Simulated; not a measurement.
## KCrO₂: single-point calculation

The run: single-point calculation of KCrO₂ (R-3m, 4 atoms in the cell). Method and program: DFT PBE+U, scalar-relativistic, plane waves, PAW, Ueff = 4.7 eV on Cr d, spin-polarised.

The structure derives from an entry of the Crystallography Open Database. It belongs to a series of runs on one base structure; here: coarse mesh, to find the state of the open shells.

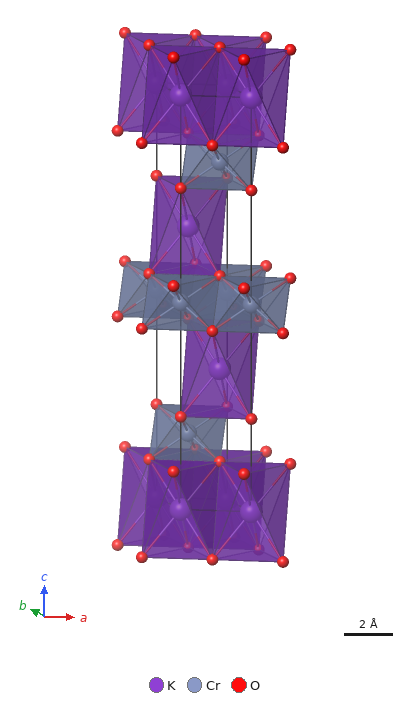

The structure as given in the input (polyhedral view of the cell 3 times as large as that of the calculation, set on its symmetry axes, seen slightly off an axis; polyhedra are completed across the faces of the cell). An atom can appear more than once, as a periodic image.

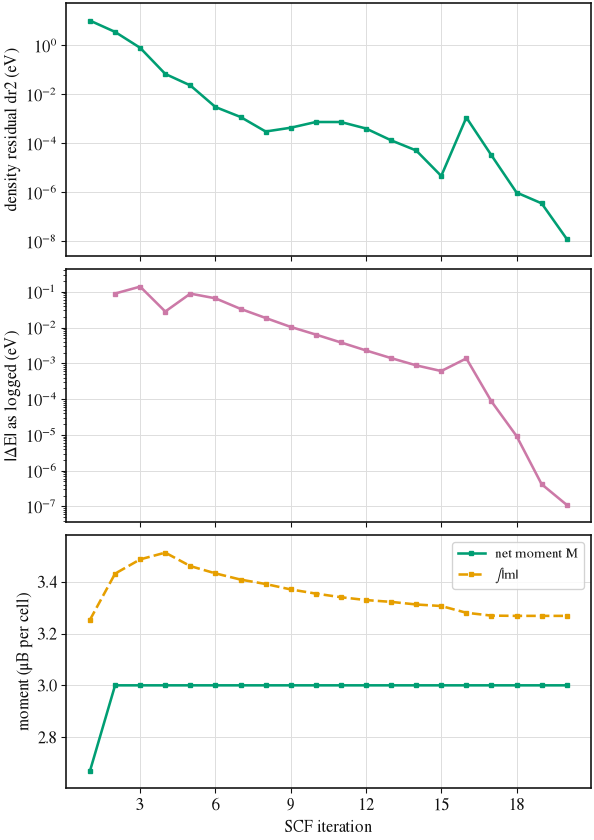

Convergence of the self-consistent field: density residual dr2, size of the energy change and magnetic moment against the SCF iteration. The residual comes down, with one marked jump up, by a factor of about 250, at step 16. The net moment goes from 2.7 to 3.0 μB per cell.

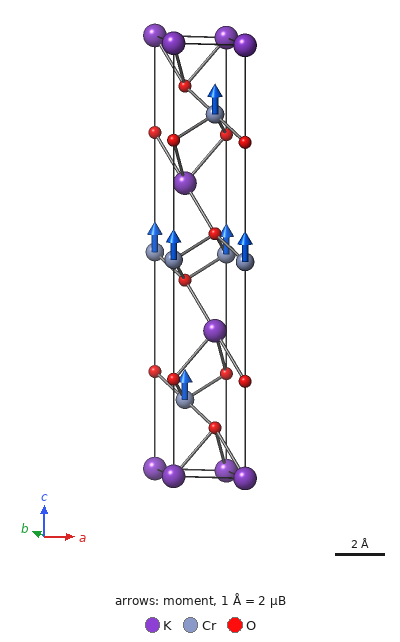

Magnetic moments of the sites as blue arrows (ball-and-stick view of the cell 3 times as large as that of the calculation, set on its symmetry axes, seen slightly off an axis); small moments hardly show. The run is collinear, so the axis drawn is arbitrary. Site moments: Cr2 (2.55 μB); O3, O4 (−0.05 μB). They are counted near the atoms and needn't add up to the moment of the cell. Atoms are counted from 1 in the order of the input.

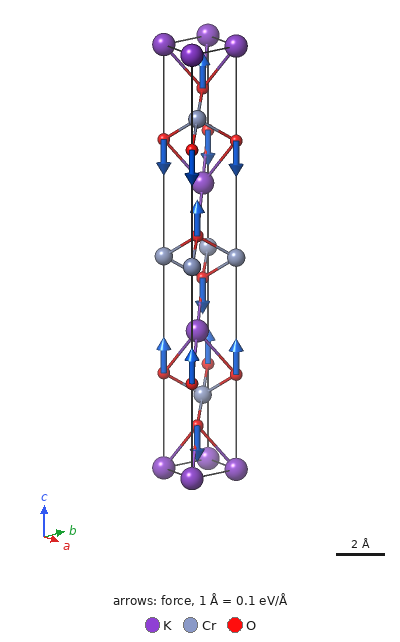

Forces on the atoms as blue arrows (ball-and-stick view of the cell 3 times as large as that of the calculation, set on its symmetry axes, seen slightly off an axis). The largest act on O3, O4 (0.15 eV/Å). Atoms are counted from 1 in the order of the input and aren't labelled in the picture. The geometry is not a stationary point of this energy.

The input and output of the run follow.

### Input
```yaml
crystal:
  lattice:
    - [1.5221224639, 0.8787978143, 5.9640704712]
    - [-1.5221224639, 0.8787978143, 5.9640704712]
    - [0.0, -1.7575956286, 5.9640704712]
  atoms:
    - { symbol: K, position: [0.0, 0.0, 0.0] }
    - { symbol: Cr, position: [0.5, 0.5, 0.5], spin: 3.0 }
    - { symbol: O, position: [0.2241, 0.2241, 0.2241] }
    - { symbol: O, position: [0.7759, 0.7759, 0.7759] }
basis:
  ecutwfc: 420
  ecutrho_ratio: 4
kpoints:
  mp_grid: { grid: [5, 5, 5] }
hamiltonian:
  xc: pbe
  hubbard: { sites: [{ species: Cr, l: d, u_eff: 4.7 }] }
scf:
  occupations: { method: gaussian, width: 0.05 }
output:
  forces: true
  stress: true
  eigenvalues: true
  populations: true
  hubbard: { sites: [{ species: Cr, l: d }] }
magnetization:
  spin_polarized: true
```

Command:
```bash
dft run input.yaml --threads 4 --pin off --max-ram 9216MiB --backend cpu --events-out ev --progress --plain --runs-dir out
```

### What the program printed
```
basis.fft_grid_basis auto: the FFT boxes are laid along the combinations [[1, 0, -1], [0, 1, -1], [0, 0, 1]] of the cell's own vectors, 3.044, 3.044 and 6.218 Å long. The dense box has 24×24×45 points. Along the cell's own vectors, as sized, it would have 45×45×45, 3.52 times as many. Of the 12 symmetry operations that the crystal satisfies within crystal.symmetry.tolerance (time reversal apart; of a slab, those that keep its plane) the dense box along the cell's own vectors carries 12, and the one as laid loses 8 of those. basis.fft_grid_basis: typed keeps the cell's own vectors: state it where this run's energies or levels are differenced outside the engine with another run's, or held beside a run that keeps those vectors.
K: projections on atomic orbitals take those of the free atom [Ne] 3s2 3p6 4s1, of charge +0.00 (hamiltonian.pseudopotentials.projection_atoms); the dataset's partial waves leave at most 2.3e-7 of an orbital's norm unspanned inside its sphere
Cr: projections on atomic orbitals take those of the free atom [Ne] 3s2 3p6 3d5 4s1, of charge +0.00 (hamiltonian.pseudopotentials.projection_atoms); the dataset's partial waves leave at most 7.0e-7 of an orbital's norm unspanned inside its sphere
O: projections on atomic orbitals take those of the free atom [He] 2s2 2p4, of charge +0.00 (hamiltonian.pseudopotentials.projection_atoms); the dataset's partial waves leave at most 1.9e-8 of an orbital's norm unspanned inside its sphere
Engine: dft, x86_64-unknown-linux-gnu
Pseudopotentials: kind: paw
Pseudopotential: K, paw, valence charge 9, recommended cutoff 420 eV (normal), K.paw
Pseudopotential: Cr, paw, valence charge 14, recommended cutoff 420 eV (normal), Cr.paw
Pseudopotential: O, paw, valence charge 6, recommended cutoff 420 eV (normal), O.paw
Functional definition: PBE
  parameter kappa = 0.804
  parameter beta = 0.06672455060314922
  exchange = pbe_x(kappa = kappa, mu = beta*pi^2/3)
  correlation = pbe_c(beta = beta)
Crystal: 4 atoms, lattice volume = 47.867 Å³
Basis set: ecut = 420 eV, 949 PW (Γ), FFT grids on a1−a3, a2−a3, a3, exchange–correlation on 48×48×90 points (8 copies of the dense FFT grid, shifted against one another)
Bands: 23, of which v1, the nominal top of the filled ones, is band 18 counted from 1 (17 counted from 0)
Symmetry: 12 space group operations
Space group: R-3m (ITA 166), of the structure as read, at distance tolerance 3.6e-5 Å
Magnetic group: BNS 166.97 (UNI 1327), of the structure as read, at distance tolerance 3.6e-5 Å
k-points: 19 of 125
Non-local potential: K, projectors of the file, l = 0: 3, l = 1: 2, l = 2: 2
Non-local potential: Cr, projectors of the file, l = 0: 3, l = 1: 2, l = 2: 3, l = 3: 1
Non-local potential: O, projectors of the file, l = 0: 2, l = 1: 2, l = 2: 1
PAW form: soft (Blöchl's): semilocal exchange-correlation on the pseudo side does not see the compensation charge
PAW one-centre angular grid: K, 110 points (default); XC on 64 Gauss nodes
PAW one-centre angular grid: Cr, 590 points (default); XC on 64 Gauss nodes
PAW one-centre angular grid: O, 110 points (default); XC on 64 Gauss nodes
Initial density: superposition of atomic densities (chi_scale 0.1, normalization cell, long waves kept (reshape's long-wave potential 0.20 eV rms))
Starting moments: Σ|m| = 3 μB on 1 of 4 sites
Initial wavefunctions: pseudopotential atomic-orbital guess
Functional: x = pbe(κ = 0.804, μ = 0.2195149727645171), c = pbe(β = 0.06672455060314922)
SCF iter   1: F=—  HF=-6049.777099 eV  |F-HF|=—  |Δ(HF+E_count)|=         —  Δρ=6.51e-2 (↑6.51e-2 ↓3.98e-2)  dr2=1.03e1  dr2_m=3.50e-1  M=2.670 μB ∫|m|=3.253 μB  β_m=0.30  ethr=3.10e-3  ⟨swp⟩=6.5  Hψ=4196  notcnv=0
preconditioner: auto → Kerker (q_TF=auto, 2.590 Å⁻¹)  [metal: Δε(μ)=0.035 eV  Ē_g=12.783 eV  σ=0.050 eV  W_gap=0.37  n_scr=16 (ndim 8)  ℏωp=26.8 eV  f_vac=0.000  D(μ)=4.53/eV (n_scr^D=48)]
spin=Collinear: Kerker preconditioning applied to the charge; magnetization (m = ρ↑ − ρ↓) channel mixes plain (no charge-response kernel on spin).
SCF iter   2: F=—  HF=-6049.866206 eV  |F-HF|=—  |Δ(HF+E_count)|=   8.91e-2  Δρ=3.46e-2 (↑3.46e-2 ↓2.87e-2)  dr2=3.56e0  dr2_m=1.45e-1  M=3.000 μB ∫|m|=3.431 μB  β_m=1.00  ethr=3.10e-3  ⟨swp⟩=2.5  Hψ=1672  notcnv=0  defer=34
preconditioner: auto → none  [insulator: Δε(μ)=0.931 eV  Ē_g=12.822 eV  σ=0.050 eV  W_gap=1.00  n_scr=16 (ndim 8)  ℏωp=26.8 eV  f_vac=0.000  D(μ)=0.00/eV (n_scr^D=0)  ε∞_Penn≈5.4]
SCF iter   3: F=—  HF=-6049.727693 eV  |F-HF|=—  |Δ(HF+E_count)|=   1.39e-1  Δρ=1.19e-2 (↑1.08e-2 ↓1.19e-2)  dr2=7.97e-1  dr2_m=3.09e-3  M=3.000 μB ∫|m|=3.486 μB  β_m=1.00  ethr=3.10e-3  ⟨swp⟩=2.8  Hψ=2062  notcnv=0  defer=38
SCF iter   4: F=—  HF=-6049.699702 eV  |F-HF|=—  |Δ(HF+E_count)|=   2.80e-2  Δρ=8.29e-3 (↑8.29e-3 ↓5.89e-3)  dr2=6.86e-2  dr2_m=2.41e-3  M=3.000 μB ∫|m|=3.512 μB  β_m=1.00  ethr=2.28e-3  ⟨swp⟩=3.2  Hψ=1655  notcnv=0  defer=28
SCF iter   5: F=—  HF=-6049.788176 eV  |F-HF|=—  |Δ(HF+E_count)|=   8.85e-2  Δρ=4.87e-3 (↑4.87e-3 ↓4.36e-3)  dr2=2.33e-2  dr2_m=1.24e-3  M=3.000 μB ∫|m|=3.460 μB  β_m=0.30  ethr=1.96e-4  ⟨swp⟩=2.6  Hψ=1450  notcnv=0  defer=27
SCF iter   6: F=—  HF=-6049.853703 eV  |F-HF|=—  |Δ(HF+E_count)|=   6.55e-2  Δρ=3.28e-3 (↑3.28e-3 ↓1.62e-3)  dr2=3.06e-3  dr2_m=2.06e-3  M=3.000 μB ∫|m|=3.432 μB  β_m=0.30  ethr=6.67e-5  ⟨swp⟩=2.4  Hψ=1486  notcnv=0  defer=27
SCF iter   7: F=—  HF=-6049.886874 eV  |F-HF|=—  |Δ(HF+E_count)|=   3.32e-2  Δρ=2.86e-3 (↑2.86e-3 ↓1.78e-3)  dr2=1.20e-3  dr2_m=2.18e-3  M=3.000 μB ∫|m|=3.408 μB  β_m=0.30  ethr=8.75e-6  ⟨swp⟩=2.3  Hψ=1333  notcnv=0  defer=25
SCF iter   8: F=—  HF=-6049.905388 eV  |F-HF|=—  |Δ(HF+E_count)|=   1.85e-2  Δρ=2.39e-3 (↑1.59e-3 ↓2.39e-3)  dr2=3.06e-4  dr2_m=1.71e-3  M=3.000 μB ∫|m|=3.391 μB  β_m=0.30  ethr=3.42e-6  ⟨swp⟩=2.0  Hψ=1705  notcnv=0  defer=25
SCF iter   9: F=—  HF=-6049.915742 eV  |F-HF|=—  |Δ(HF+E_count)|=   1.04e-2  Δρ=2.59e-3 (↑2.59e-3 ↓1.67e-3)  dr2=4.37e-4  dr2_m=1.98e-3  M=3.000 μB ∫|m|=3.370 μB  β_m=0.30  ethr=8.74e-7  ⟨swp⟩=2.1  Hψ=1292  notcnv=0  defer=25
SCF iter  10: F=—  HF=-6049.922100 eV  |F-HF|=—  |Δ(HF+E_count)|=   6.36e-3  Δρ=2.63e-3 (↑2.63e-3 ↓1.45e-3)  dr2=7.48e-4  dr2_m=1.82e-3  M=3.000 μB ∫|m|=3.354 μB  β_m=0.30  ethr=8.74e-7  ⟨swp⟩=2.2  Hψ=1121  notcnv=0  defer=25
SCF iter  11: F=—  HF=-6049.925933 eV  |F-HF|=—  |Δ(HF+E_count)|=   3.83e-3  Δρ=2.45e-3 (↑2.45e-3 ↓1.29e-3)  dr2=7.47e-4  dr2_m=1.53e-3  M=3.000 μB ∫|m|=3.340 μB  β_m=0.30  ethr=8.74e-7  ⟨swp⟩=2.0  Hψ=1094  notcnv=0  defer=25
SCF iter  12: F=—  HF=-6049.928226 eV  |F-HF|=—  |Δ(HF+E_count)|=   2.29e-3  Δρ=2.08e-3 (↑2.08e-3 ↓1.23e-3)  dr2=4.06e-4  dr2_m=1.20e-3  M=3.000 μB ∫|m|=3.329 μB  β_m=0.30  ethr=8.74e-7  ⟨swp⟩=2.0  Hψ=1156  notcnv=0  defer=25
SCF iter  13: F=—  HF=-6049.929630 eV  |F-HF|=—  |Δ(HF+E_count)|=   1.40e-3  Δρ=1.56e-3 (↑1.09e-3 ↓1.56e-3)  dr2=1.34e-4  dr2_m=7.64e-4  M=3.000 μB ∫|m|=3.322 μB  β_m=0.30  ethr=8.74e-7  ⟨swp⟩=2.0  Hψ=1476  notcnv=0  defer=25
SCF iter  14: F=—  HF=-6049.930508 eV  |F-HF|=—  |Δ(HF+E_count)|=   8.78e-4  Δρ=1.41e-3 (↑1.41e-3 ↓1.12e-3)  dr2=5.15e-5  dr2_m=7.02e-4  M=3.000 μB ∫|m|=3.312 μB  β_m=0.30  ethr=3.84e-7  ⟨swp⟩=1.6  Hψ=1116  notcnv=0  defer=25
Mixer restart at iter 14: flushing history
spin-set hold released at iteration 14 (site moments contracting): the magnetisation degrees of freedom join the quasi-Newton model from the next iteration; the mixer history was flushed
SCF iter  15: F=—  HF=-6049.931116 eV  |F-HF|=—  |Δ(HF+E_count)|=   6.08e-4  Δρ=1.12e-3 (↑1.12e-3 ↓1.06e-3)  dr2=4.69e-6  dr2_m=5.20e-4  M=3.000 μB ∫|m|=3.306 μB  β_m=0.55  ethr=1.47e-7  ⟨swp⟩=2.1  Hψ=1278  notcnv=0  defer=25
SCF iter  16: F=—  HF=-6049.932487 eV  |F-HF|=—  |Δ(HF+E_count)|=   1.37e-3  Δρ=1.39e-3 (↑1.39e-3 ↓1.60e-4)  dr2=1.14e-3  dr2_m=1.76e-4  M=3.000 μB ∫|m|=3.280 μB  β_m=0.65  ethr=1.34e-8  ⟨swp⟩=3.0  Hψ=1821  notcnv=0  defer=25
SCF iter  17: F=—  HF=-6049.932400 eV  |F-HF|=—  |Δ(HF+E_count)|=   8.63e-5  Δρ=2.12e-4 (↑7.69e-5 ↓2.12e-4)  dr2=3.27e-5  dr2_m=3.84e-6  M=3.000 μB ∫|m|=3.269 μB  β_m=0.78  ethr=1.34e-8  ⟨swp⟩=3.0  Hψ=1907  notcnv=0  defer=25
SCF iter  18: F=—  HF=-6049.932410 eV  |F-HF|=—  |Δ(HF+E_count)|=   9.32e-6  Δρ=3.42e-5 (↑2.29e-5 ↓3.42e-5)  dr2=9.90e-7  dr2_m=2.14e-7  M=3.000 μB ∫|m|=3.268 μB  β_m=0.89  ethr=1.34e-8  ⟨swp⟩=2.0  Hψ=1497  notcnv=0  defer=25
SCF iter  19: F=—  HF=-6049.932410 eV  |F-HF|=—  |Δ(HF+E_count)|=   4.20e-7  Δρ=1.49e-5 (↑8.27e-6 ↓1.49e-5)  dr2=3.58e-7  dr2_m=8.31e-9  M=3.000 μB ∫|m|=3.268 μB  β_m=0.71  ethr=2.83e-9  ⟨swp⟩=2.2  Hψ=1267  notcnv=0  defer=25
SCF iter  20: F=-6049.932410 eV  HF=-6049.932410 eV  |F-HF|=7.64e-9  |Δ(HF+E_count)|=   1.11e-7  Δρ=6.14e-6 (↑6.14e-6 ↓1.71e-6)  dr2=1.27e-8  dr2_m=6.38e-9  M=3.000 μB ∫|m|=3.268 μB  ethr=2.86e-10  ⟨swp⟩=4.8  Hψ=3581  notcnv=0
SCF 1 converged in 20 iterations: F = -6049.932410 eV  dr2 = 1.27e-8
  greatest PAW one-centre occupation: 1.000 electrons in one spin orbital (limit 2), on the Cr atom at site 1 (counted from 0), in its partial waves of l = 0
SCF converged after 20 iterations
Magnetization: 3.0000 μB (19.0000 up, 16.0000 down)
Absolute magnetization: 3.2694 μB (∫|ρ↑−ρ↓|, with the PAW one-centre terms)
Spin contamination: 0.0413 ħ² per cell (⟨S²⟩ above its minimum at these occupations)
Per-site moments (μB) at R_I (Å): [(0.0003794298944176899, 1.0842492441797251), (2.554348353110625, 0.8398325104791715), (-0.052522809657799235, 0.8398325104791715), (-0.052522809657798875, 0.8398325104791717)]
Free energy (F): -6049.932410 eV
Harris-Foulkes:  -6049.932410 eV  (|F-HF|=7.64e-9)
Internal energy: -6049.932410 eV  (E = F + TS)
E sigma→0 (E₀):  -6049.932410 eV
Fermi energy:    11.520280 eV
--- Per-component energies (eV) ---
  E_band       = -288.542640
  E_kinetic    = 947.957165
  E_local      = -3022.264607  (includes V_loc(G=0)·N_el)
  E_nonlocal   = 188.856019
  E_hartree    = 1236.723149
  E_xc         = -423.558639
  E_vxc        = -532.888514  (∫ρ·V_xc dr)
  E_hubbard    = 2.385753  (on-site DFT+U / exact-exchange correction)
  E_vhub       = -5.332850  (the Hubbard potential's part of the band-sum identity)
  E_paw        = -2293.204857  (= ΣΔE_a)
  E_vpaw       = -338.314215  (= ΣTr[D̂ρ^β])
  E_aug_tail   = 0.005053  (compensation charges beyond the density's cutoff)
  E_ewald      = -2686.831446
  E_smearing   = -0.000000  (= −TS)
  E_closure    = 0.000000  (closes the sum)
  Σ components = -6049.932410   (vs F -6049.932410, Δ=0.00e0)
--- Forces (eV/Å), atoms counted from 1 ---
  atom   1  K     -0.00000000     0.00000000     0.00000000
  atom   2  Cr     0.00000000     0.00000000    -0.00000000
  atom   3  O      0.00000000    -0.00000000     0.15429288
  atom   4  O      0.00000000     0.00000000    -0.15429288
  max |Σ_I F_I| component: 2.78e-17 eV/Å
--- Stress (GPa, compression-positive) ---
        8.297613       0.000000       0.000000
        0.000000       8.297613       0.000000
        0.000000       0.000000       3.727982
  P = ⅓ Tr σ = 6.7744 GPa (67.744 kbar)
--- Band table (eV; the first three rows and the last of 38) ---
  k-point 0 ↑: bands = ["-62.3278", "-33.6445", "-33.5804", "-33.5804", "-19.7734", "-7.8422", "-6.8447", "-2.5771", "-2.2237", "-2.2237", "4.1446", "5.7934", "5.7934", "7.8765", "7.8765", "9.0242", "9.1669", "9.1669", "9.4727", "13.9531", "13.9531", "14.1441", "16.3879"]
  k-point 1 ↑: bands = ["-62.3184", "-33.6367", "-33.6274", "-33.5909", "-19.6282", "-7.5257", "-6.7375", "-2.9536", "-2.6322", "-2.3832", "4.7103", "5.3038", "6.2550", "6.9153", "7.2493", "8.5252", "9.1248", "9.3528", "9.7287", "13.3246", "13.9090", "15.4763", "16.9560"]
  k-point 2 ↑: bands = ["-62.3113", "-33.7010", "-33.6234", "-33.6076", "-19.3771", "-6.9489", "-6.6550", "-3.9153", "-2.7046", "-2.6282", "4.1724", "5.9339", "6.1058", "6.6060", "7.4131", "8.0679", "8.7558", "8.8364", "9.1916", "13.4264", "13.9818", "14.8256", "17.5193"]
  k-point 18 ↓: bands = ["-59.1876", "-30.6050", "-30.5628", "-30.4831", "-19.6163", "-7.6656", "-6.5725", "-2.9142", "-2.6999", "-2.3818", "6.4052", "6.4888", "7.2095", "8.0707", "8.6608", "8.9215", "14.4232", "14.9840", "15.2295", "15.3614", "15.7008", "16.0471", "17.5277"]
Occupation matrices written to [file]
--- Löwdin populations: 4 sites ---
  site symbol       q [e]    m [muB]
     0      K      8.1660     0.0109
     1     Cr     12.7057     3.0467
     2      O      6.9488    -0.0509
     3      O      6.9488    -0.0509
  spilling = 0.006586 (of n_electrons = 35.000000)
--- Occupation matrices: 1 shell (run DFT+U table (all-electron-ortho-atomic); ε = 2.71e-3) ---
  Cr1 d_3D: site group D3d (-3m)
  Cr1 d_3D up     Tr n = 3.6526  λ = 0.341 0.341 0.990 0.990 0.991  [2× xz 0.30 Eg(1.00) | 3× z2 0.33 Eg(0.67)]
  Cr1 d_3D dn     Tr n = 0.6471  λ = 0.068 0.071 0.071 0.218 0.218  [z2 1.00 A1g(1.00) | 2× x2-y2 0.29 Eg(1.00) | 2× xz 0.29 Eg(1.00)]
  Tr n, λ and their labels are of the run-group-symmetrised matrices; stabiliser: 12 of 24 elements of G0×{1,Θ} (closed), max defect 2.0e-15 at τ = 5.8e-4
```

### File populations.tsv
```
# site	symbol	l	j	q_up	q_dn
# orbitals = lowdin
# n_electrons = 35.000000
# spilling = 0.006586
# projection_atom_K: [Ne] 3s2 3p6 4s1
# projection_atom_Cr: [Ne] 3s2 3p6 3d5 4s1
# projection_atom_O: [He] 2s2 2p4
0	K	0_3S	-	0.978106	0.977668
0	K	0_4S	-	0.128447	0.117454
0	K	1_3P	-	2.981910	2.982461
1	Cr	0_3S	-	0.995040	0.995092
1	Cr	0_4S	-	0.232746	0.190106
1	Cr	1_3P	-	2.995779	2.996185
1	Cr	2_3D	-	3.652668	0.648124
2	O	0_2S	-	0.894367	0.895594
2	O	1_2P	-	2.554589	2.604294
3	O	0_2S	-	0.894367	0.895594
3	O	1_2P	-	2.554589	2.604294
```

### Results in brief

| quantity | value |
| --- | --- |
| outcome | converged |
| space group (tolerance 0.01 Å) | R-3m (166) |
| electrons treated | 35 |
| free energy | −6049.9324 eV |
| Fermi energy | 11.520 eV |
| gap on the k-point mesh | 3.34 eV |
| net moment of the cell | 3.00 μB |
| integrated absolute moment | 3.27 μB |
| pressure | 6.77 GPa |
| largest force (length of the vector) | 0.154 eV/Å |
| hardware | 4 threads of AMD EPYC (Zen 5), 32 GiB of memory available, shared host |
| wall time | 0.95 s (CPU time 3 s) |
| peak memory | 0.44 GiB |
